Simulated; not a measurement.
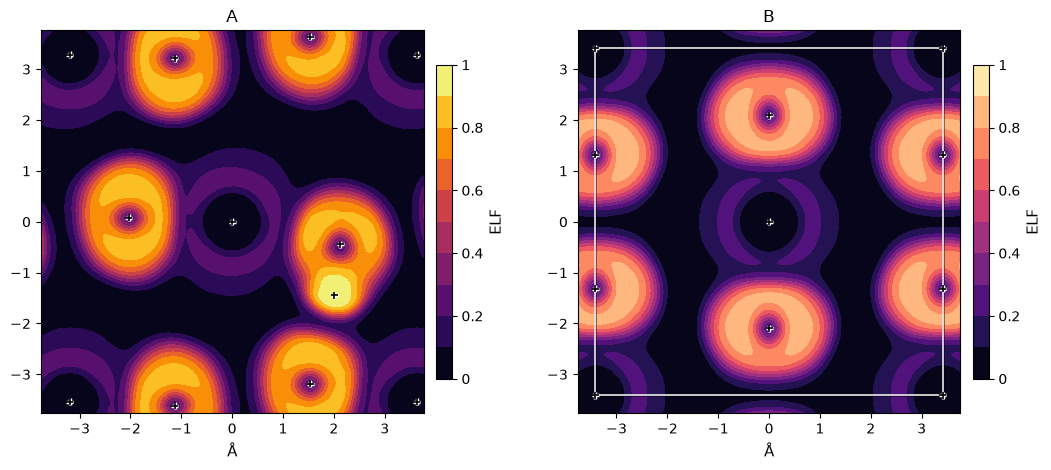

The ELF of 2 systems, each on a plane through atoms (crosses mark nuclei in the plane).

Level of theory: DFT PBE, scalar-relativistic, plane waves, PAW.

System 1: Sn₈HO₁₆ (cell charge −1, with a compensating background) (cell with a defect), the (001) plane of the calculation cell. 

System 2: SnO₂, the (001) plane of the calculation cell. Space group P4₂/mnm; a cell that goes back to a database of computed crystals (as listed there, or changed since), not necessarily the ambient phase.

```
Sn O
1.0
     4.82719   -4.82719    0.00000
    -4.82719   -4.82719    0.00000
     0.00000    4.82719   -6.47630
Sn O
8 16
Direct
  0.62500 0.12500 0.25000
  0.37500 0.87500 0.75000
  0.12500 0.62500 0.25000
  0.87500 0.37500 0.75000
  0.25000 0.25000 0.50000
  0.00000 0.00000 0.00000
  0.75000 0.75000 0.50000
  0.50000 0.50000 0.00000
  0.31842 0.12500 0.25000
  0.06842 0.87500 0.75000
  0.81842 0.62500 0.25000
  0.56842 0.37500 0.75000
  0.93158 0.12500 0.25000
  0.68158 0.87500 0.75000
  0.43158 0.62500 0.25000
  0.18158 0.37500 0.75000
  0.75000 0.44342 0.50000
  0.50000 0.19342 0.00000
  0.25000 0.94342 0.50000
  0.00000 0.69342 0.00000
  0.75000 0.05658 0.50000
  0.50000 0.80658 0.00000
  0.25000 0.55658 0.50000
  0.00000 0.30658 0.00000
```

### Match each panel to its system.

Panel A is system 1, Sn₈HO₁₆: the plane holds Sn, O and H. O–H (1.01 Å): the ELF climbs to about 0.95 towards the hydrogen, as it does in any bond to H (an ordinary covalent bond to hydrogen). Panel B is system 2, SnO₂: the plane holds Sn and O. Sn–O (2.09 Å): the ELF peaks at about 0.80 in the valence shell of O, 0.6 Å from its nucleus, and is about 0.25 at the midpoint; no shared electron pair shows on this line.

Wall time of the runs: PBE single point (24 atoms), 4.1 s on 4 threads of Intel Xeon Platinum 8488C (Sapphire Rapids); PBE relaxation (25 atoms), 64 s on 4 threads of Intel Xeon 6975P-C (Granite Rapids). Launch command: `dft run input.yaml --threads 4 --pin off --max-ram 10240MiB --backend cpu --events-out ev --progress --plain --runs-dir out`. This isn't a like-for-like benchmark. The hosts were shared, so the times are rough. The program was a development build.
